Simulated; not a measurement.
# Band-structure calculation of ZrB2

ZrB2 (P6/mmm, 3 atoms in the cell), computed with DFT, PBE, all-electron LAPW, scalar-relativistic, no spin polarisation.

The structure derives from an entry of the Crystallography Open Database. It belongs to a series of runs on one base structure; here: equal xx and yy strain of -1 %. Figures and captions count atoms from 1; the log counts them from 0 in places.

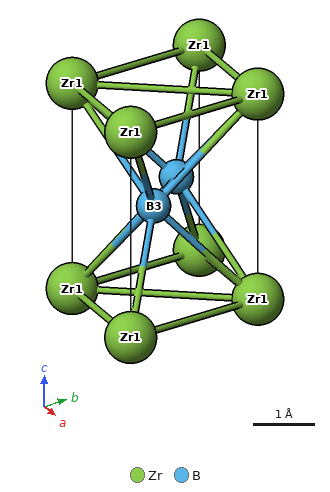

*The input geometry (ball-and-stick view of the cell of the calculation, seen slightly off an axis; atoms are numbered from 1 in the order of the input).*

Near neighbours in the crystal (not all of them lie inside the picture): Zr has 12 B at 2.52 Å and 6 Zr at 3.13 Å; B has 3 B at 1.81 Å and 6 Zr at 2.52 Å.

## The input
```yaml
crystal:
  lattice:
    - [3.1333498272, 0.0, 0.0]
    - [-1.5666749137, 2.7135605494, 0.0]
    - [0.0, 0.0, 3.52]
  atoms:
    - { symbol: Zr, position: [0.0, 0.0, 0.0] }
    - { symbol: B, position: [0.3333333333, 0.6666666667, 0.5] }
    - { symbol: B, position: [0.6666666667, 0.3333333333, 0.5] }
kpoints:
  mp_grid: { grid: [12, 12, 9] }
  band_path:
    path:
      - [0.0, 0.0, 0.0]
      - [0.5, 0.0, 0.0]
      - [0.3333333333, 0.3333333333, 0.0]
      - [0.0, 0.0, 0.0]
      - [0.0, 0.0, 0.5]
      - [0.5, 0.0, 0.5]
      - [0.3333333333, 0.3333333333, 0.5]
      - [0.0, 0.0, 0.5]
      - [0.5, 0.0, 0.5]
    npoints: 5
scf:
  occupations: { method: fermi_dirac, width: 0.05 }
hamiltonian:
  xc: pbe
  pseudopotentials: { kind: all_electron, lapw: { basis_error: 0.001 } }
output:
  forces: true
  stress: true
  eigenvalues: true
```

Hardware: 1 thread of Arm Neoverse V2, 24 GiB of memory available, shared host.

Launched with:
```bash
dft run input.yaml --threads 1 --pin off --max-ram 6144MiB --backend cpu --events-out ev --progress --plain --runs-dir out
```

## Log
```
LAPW: plane waves up to 8.690 Å⁻¹, error target 1.0e-3 eV per atom; small_component_spin mean_spin; B in spheres of 0.905 Å, 5 of its electrons in bands, Dirac shells []; Zr in spheres of 1.234 Å, 30 of its electrons in bands, Dirac shells [] (how accurate: hamiltonian.pseudopotentials.lapw.basis_error, Limitations)
Engine: dft, aarch64-unknown-linux-gnu
Pseudopotentials: kind: all_electron
Pseudopotential: Zr, LAPW, valence charge 30, lapw/all_electron/scalar/gaussian/Zr, Koelling and Harmon's equation, gaussian nucleus
Pseudopotential: B, LAPW, valence charge 5, lapw/all_electron/scalar/gaussian/B, Koelling and Harmon's equation, gaussian nucleus
Functional definition: PBE
  parameter kappa = 0.804
  parameter beta = 0.06672455060314922
  exchange = pbe_x(kappa = kappa, mu = beta*pi^2/3)
  correlation = pbe_c(beta = beta)
Crystal: 3 atoms, lattice volume = 29.929 Å³
Basis set: ecut = 287.73116413499406 eV, 339 PW (Γ), exchange–correlation at level 2
Bands: 24, of which v1, the nominal top of the filled ones, is band 20 counted from 1 (19 counted from 0)
Symmetry: 24 space group operations
Space group: P6/mmm (ITA 191), of the structure as read, at distance tolerance 3.1e-5 Å
k-points: 95 of 1296
Non-local potential: Zr, projectors of the file, none
Non-local potential: B, projectors of the file, none
Initial density: superposition of atomic densities (chi_scale 0.1, normalization cell, long waves kept (reshape's long-wave potential 0.00 eV rms))
Initial wavefunctions: plane waves of lowest kinetic energy (no species holds an atomic orbital)
Functional: x = pbe(κ = 0.804, μ = 0.2195149727645171), c = pbe(β = 0.06672455060314922)
iter 1 solved again at ethr=8.19e-3 eV; its pass at ethr=1.00e-1 eV (dr2=3.28e0 eV) is discarded
SCF iter   1: F=—  HF=-99283.700553 eV  |F-HF|=—  |Δ(HF+E_count)|=         —  Δρ=7.47e-2  dr2=3.28e0  ethr=8.19e-3  ⟨swp⟩=2.0  Hψ=14954  notcnv=0
preconditioner: auto → none  [metal: Δε(μ)=0.060 eV  Ē_g=17.176 eV  σ=0.050 eV  W_gap=0.29  n_scr=8 (ndim 8)  ℏωp=27.2 eV  f_vac=0.000  D(μ)=0.22/eV (n_scr^D=0)  sad-step TF]
SCF iter   2: F=—  HF=-99282.774452 eV  |F-HF|=—  |Δ(HF+E_count)|=   9.26e-1  Δρ=3.90e-2  dr2=8.97e-1  ethr=8.19e-3  ⟨swp⟩=2.1  Hψ=6058  notcnv=0
iter 3 solved again at ethr=1.25e-4 eV; its pass at ethr=2.24e-3 eV (dr2=5.00e-2 eV) is discarded
SCF iter   3: F=—  HF=-99282.552374 eV  |F-HF|=—  |Δ(HF+E_count)|=   2.22e-1  Δρ=9.59e-3  dr2=5.01e-2  ethr=1.25e-4  ⟨swp⟩=2.0  Hψ=12182  notcnv=0
SCF iter   4: F=—  HF=-99282.530394 eV  |F-HF|=—  |Δ(HF+E_count)|=         —  Δρ=2.00e-3  dr2=5.49e-4  ethr=1.25e-4  ⟨swp⟩=3.0  Hψ=7174  notcnv=0
the basis was enlarged: its passes take 60.2 KiB over the memory plan, 1 of 1 planned eigensolver slots
SCF iter   5: F=—  HF=-99282.529444 eV  |F-HF|=—  |Δ(HF+E_count)|=   9.50e-4  Δρ=7.33e-4  dr2=1.64e-4  ethr=1.37e-6  ⟨swp⟩=3.0  Hψ=6910  notcnv=0
SCF iter   6: F=—  HF=-99282.529445 eV  |F-HF|=—  |Δ(HF+E_count)|=   6.80e-7  Δρ=1.04e-4  dr2=4.13e-6  ethr=4.10e-7  ⟨swp⟩=3.0  Hψ=6635  notcnv=0
SCF iter   7: F=-99282.529442 eV  HF=-99282.529442 eV  |F-HF|=4.26e-8  |Δ(HF+E_count)|=   2.94e-6  Δρ=1.01e-5  dr2=3.26e-8  ethr=1.03e-8  ⟨swp⟩=3.0  Hψ=6782  notcnv=0
SCF 1 converged in 7 iterations: F = -99282.529442 eV  dr2 = 3.26e-8
NSCF: frozen V_eff on 41 k-points
SCF converged after 7 iterations
Free energy (F): -99282.529442 eV
Harris-Foulkes:  -99282.529442 eV  (|F-HF|=4.26e-8)
Internal energy: -99282.527549 eV  (E = F + TS)
E sigma→0 (E₀):  -99282.528495 eV
Entropy (-TS):   -0.001893 eV (-0.631 meV/atom)
Fermi energy:    17.841764 eV
--- Per-component energies (eV) ---
  E_band       = -4638.234709
  E_kinetic    = 102502.390509
  E_xc         = -3336.491214
  E_electrostatic = -198448.426843  (all electrons and nuclei)
  E_smearing   = -0.001893  (= −TS)
  E_closure    = 0.000000  (closes the sum)
  E_atoms      = -99258.785664  (free atoms, spherical and without spin; not in F)
  Σ components = -99282.529442   (vs F -99282.529442, Δ=0.00e0)
  Basis errors (estimates in eV, not in F): energy 5.1e-4 per atom: plane waves 4.6e-4 (2.6e-4 summed), levels above the bands 1.4e-46, relativity 2.0e-8, radial functions 4.7e-5, core shells 7.3e-12; eigenvalues (radial functions only) 6.3e-6; not estimated: angular momenta, meshes, grids; target (lapw.basis_error) 1.0e-3; muffin-tin radii B 0.905 Å, Zr 1.234 Å
--- Forces (eV/Å), atoms counted from 1 ---
  atom   1  Zr     0.00000000     0.00000000     0.00000000
  atom   2  B     -0.00000000    -0.00000000     0.00000000
  atom   3  B      0.00000000     0.00000000     0.00000000
  max |Σ_I F_I| component: 5.55e-17 eV/Å
--- Stress (GPa, compression-positive) ---
        8.611472       0.000000       0.000000
        0.000000       8.611472       0.000000
        0.000000       0.000000       6.084118
  P = ⅓ Tr σ = 7.7690 GPa (77.690 kbar)
--- Band table (eV; the first three rows and the last of 95) ---
  k-point 0: bands = ["-380.4962", "-293.3900", "-293.3713", "-293.3713", "-155.4672", "-155.4562", "-150.5435", "-150.5399", "-150.5399", "-150.5251", "-150.5251", "-30.7897", "-9.0024", "-8.3873", "-8.3873", "4.8984", "15.0977", "15.1353", "15.1353", "15.3690", "21.2902", "21.2902", "22.0095", "22.0095"]
  k-point 1: bands = ["-380.4962", "-293.3900", "-293.3713", "-293.3713", "-155.4672", "-155.4562", "-150.5435", "-150.5399", "-150.5399", "-150.5251", "-150.5251", "-30.7872", "-9.0500", "-8.3842", "-8.3842", "5.0870", "14.0384", "15.2524", "15.2524", "16.3736", "20.4521", "20.4521", "21.6318", "21.6318"]
  k-point 2: bands = ["-380.4962", "-293.3900", "-293.3713", "-293.3713", "-155.4672", "-155.4562", "-150.5435", "-150.5399", "-150.5399", "-150.5251", "-150.5251", "-30.7811", "-9.1679", "-8.3762", "-8.3762", "5.6058", "12.8149", "15.5957", "15.5957", "17.4959", "19.3862", "19.3862", "20.7109", "20.7109"]
  k-point 94: bands = ["-380.4962", "-293.3900", "-293.3713", "-293.3713", "-155.4617", "-155.4617", "-150.5435", "-150.5399", "-150.5399", "-150.5251", "-150.5251", "-30.6202", "-9.0727", "-9.0627", "-9.0627", "8.9435", "8.9435", "12.6996", "15.1027", "15.1027", "21.9189", "23.6828", "23.6828", "24.6554"]
```

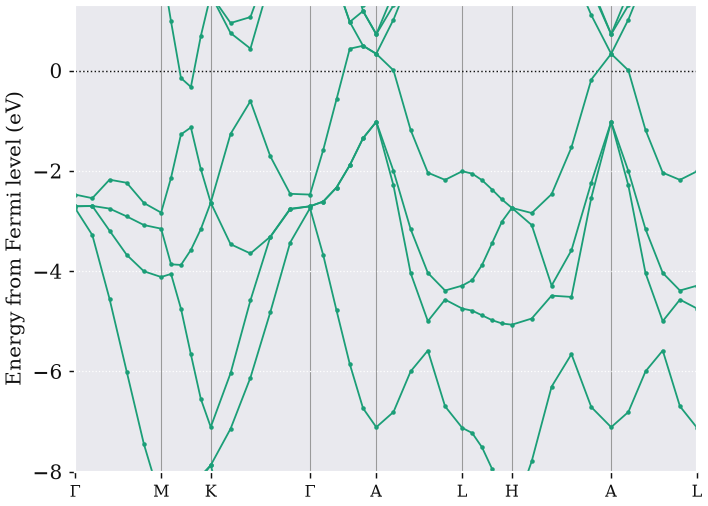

*Band structure along Γ–M–K–Γ–A–L–H–A–L, with energies from the Fermi level.*

Bands cross the Fermi level: a metal at this level of theory.

## Summary

```tsv
quantity	value
outcome	converged
space group (tolerance 0.01 Å)	P6/mmm (191)
electrons in bands	40
free energy	−99282.5294 eV
Fermi energy	17.842 eV
pressure	7.77 GPa
electronic character	metal
largest force (length of the vector)	under 0.001 eV/Å
wall time	15 s
peak memory	0.37 GiB
```

## Remarks

The cell is under a pressure of 7.8 GPa at this level, so it is not at its volume of zero pressure.
